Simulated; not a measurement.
# ZnAg: what the electrons do

Space group Cmmm; the calculation finds a residual pressure of about −3 GPa at this fixed cell. The cell comes from a database of computed structures, not from a measurement.

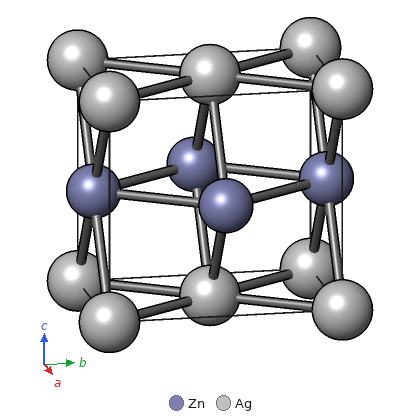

The conventional cell.

The calculation's input:

```
crystal:
  lattice:
    - [1.55083222, -2.29968166, 0.0]
    - [1.55083222, 2.29968166, 0.0]
    - [0.0, 0.0, 4.42916164]
  atoms:
    - { symbol: Zn, position: [0.5, 0.5, 0.5] }
    - { symbol: Ag, position: [0.0, 0.0, 0.0] }
basis:
  ecutwfc: 420
  fft_grid_basis: typed
kpoints:
  mp_grid: { grid: [14, 14, 8] }
hamiltonian:
  xc: pbesol
  pseudopotentials: { kind: paw }
scf:
  occupations: { method: gaussian, width: 0.05 }
output:
  forces: true
  stress: true
  eigenvalues: true
  bader: true
  write_density: true
  volumetric_format: npy
  elf: true
```

Run with:

```sh
dft run input.yaml --threads 1 --pin off --max-ram 2560MiB --backend cpu --events-out ev --progress --plain --runs-dir out
```

The picture shows the conventional cell (a = 3.10 Å, b = 4.60 Å, c = 4.43 Å, α = 90.00°, β = 90.00°, γ = 90.00°).

Computed with DFT PBEsol, scalar-relativistic, plane waves, PAW.

Core electrons are frozen (PAW), so the maps are meaningful between the atoms, not at the nuclei.

### 1. Bonding charge

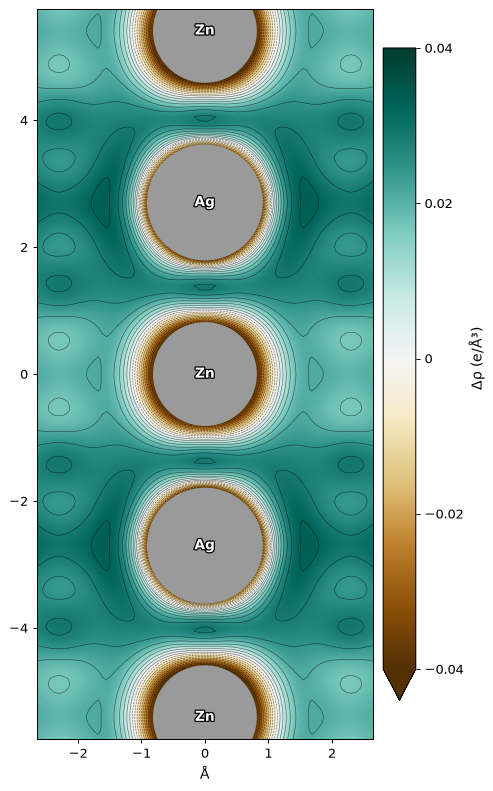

Density of the crystal less the sum of free-atom densities: a map on the (101) plane of the conventional cell, with grey discs over the atomic cores. Cores are masked to 0.8 Å (Zn) and 0.9 Å (Ag).

Question: Describe the bonding charge.

Answer: Ag–Zn (2.70 Å): Δρ is +0.03 e/Å³ at the midpoint.
Zn–Zn (2.77 Å): Δρ is +0.012 e/Å³ at the midpoint (this contact isn't in the plane drawn).
Ag–Ag (2.77 Å): Δρ is +0.03 e/Å³ at the midpoint (this contact isn't in the plane drawn).
Over the whole cell, outside the masked cores, the largest gain, 0.03 e/Å³, lies 1.4 Å from a silver nucleus, and the largest loss lies at the edge of the masked core of Zn.
The rearranged charge, half the integral of |Δρ|, is about 0.21 e an atom.
Bader charges: Zn +0.19 and Ag −0.19 e. Among metals such charges hang on how the charge between the atoms is shared out.

### 2. States by energy

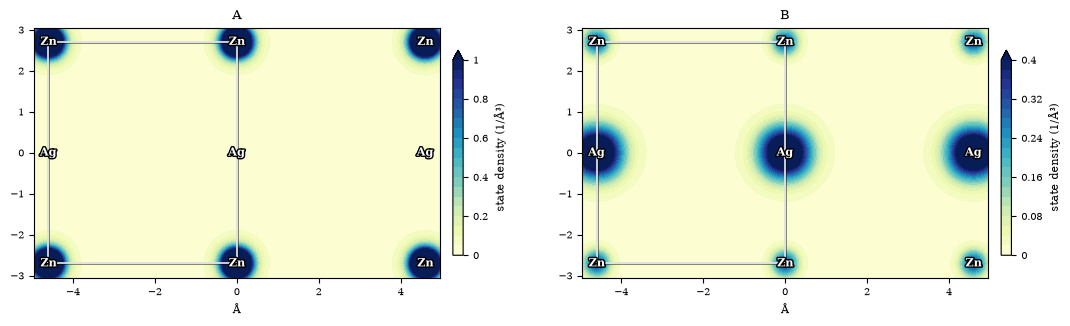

ZnAg: densities of the states in two energy windows, on the (101) plane of the conventional cell.

Question: The windows, about the Fermi level, are −9.5 to −6.3 eV and −6.3 to −3.1 eV. Which panel shows which?

Answer: Panel A: −9.5 to −6.3 eV, the lower third of the occupied valence band, mainly Zn 3d (85 %).
Panel B: −6.3 to −3.1 eV, the middle third of the occupied valence band, mainly Ag 4d (85 %).
The characters are Löwdin shares on a minimal set of atomic orbitals.

### 3. Change of volume

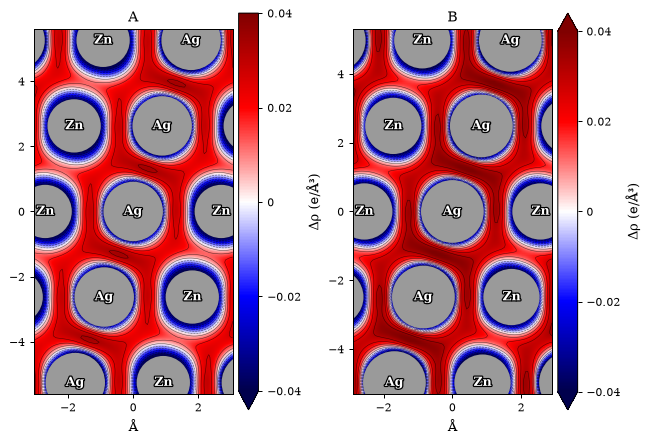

ZnAg: deformation density on the (111) plane of the conventional cell at two volumes, with the same fractional coordinates and one colour scale. Grey discs cover the cores.

Question: Which panel is the larger cell, by how much, and what changes?

Answer: A is the larger cell: B has 85 % of the volume of A.
- From A to B, Ag–Zn goes from 2.70 to 2.56 Å, and Δρ at its midpoint from +0.03 to +0.04 e/Å³.
- From A to B, Zn–Zn goes from 2.77 to 2.63 Å, and Δρ at its midpoint from +0.012 to +0.016 e/Å³.
- From A to B, Ag–Ag goes from 2.77 to 2.63 Å, and Δρ at its midpoint from +0.03 to +0.04 e/Å³.
- The pressure is −3 GPa in A and 22 GPa in B.
- The rearranged charge is 0.21 e an atom in A and 0.22 e in B.

### 4. Moving an atom

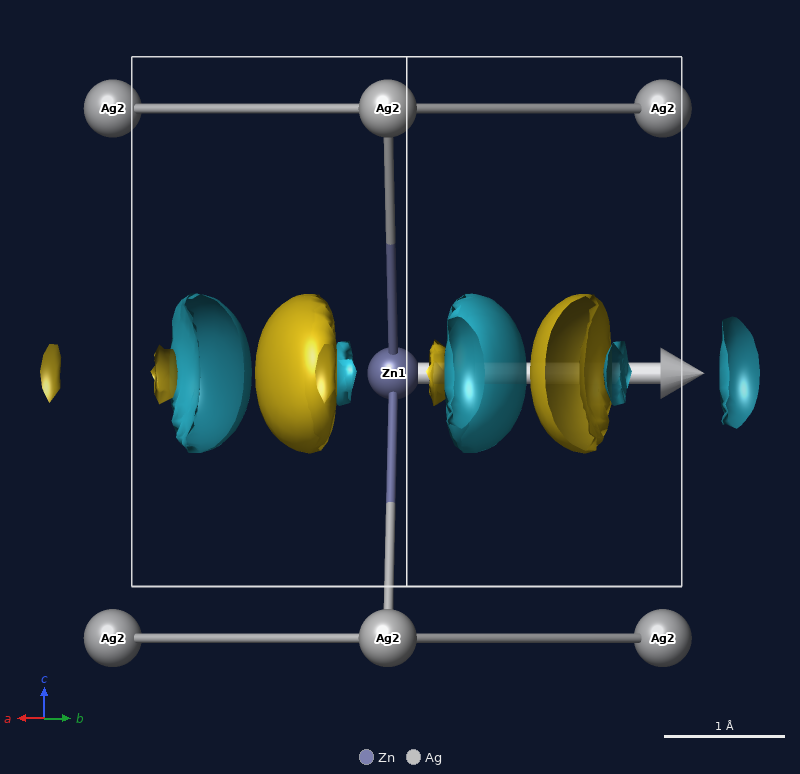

Zn1 was moved by 0.05 Å along [−1 1 0] in the axes of the cell drawn (arrow, not to scale). Change of the density less the rigid motion of the neutral atom's own density: yellow surfaces at +0.004 and cyan ones at −0.004 e/Å³, in the cell of the calculation (origin moved) seen along [110].

Question: Describe the electronic response.

Answer: About 0.01 e is rearranged in the cell. Outside the cores the largest gain, 0.007 e/Å³, lies 0.9 Å from a zinc nucleus, and the largest loss lies at the edge of the masked core of Zn.

Question: How much does the computed force on the atom change?

Answer: The force on it changes by 0.02 eV/Å along the move, in its direction: the position is unstable to this sublattice shift.

### 5. Putting it together

The two pressures give a mean stiffness −ΔP/Δln V of about 152 GPa over this range, with the atoms held at their fractional positions.

Cost: 4 timed runs behind this (inputs of 2 atoms) needed 16 to 47 s of wall time each, on one thread of Arm Neoverse N1. The hosts were shared with other jobs. The program was a development build.
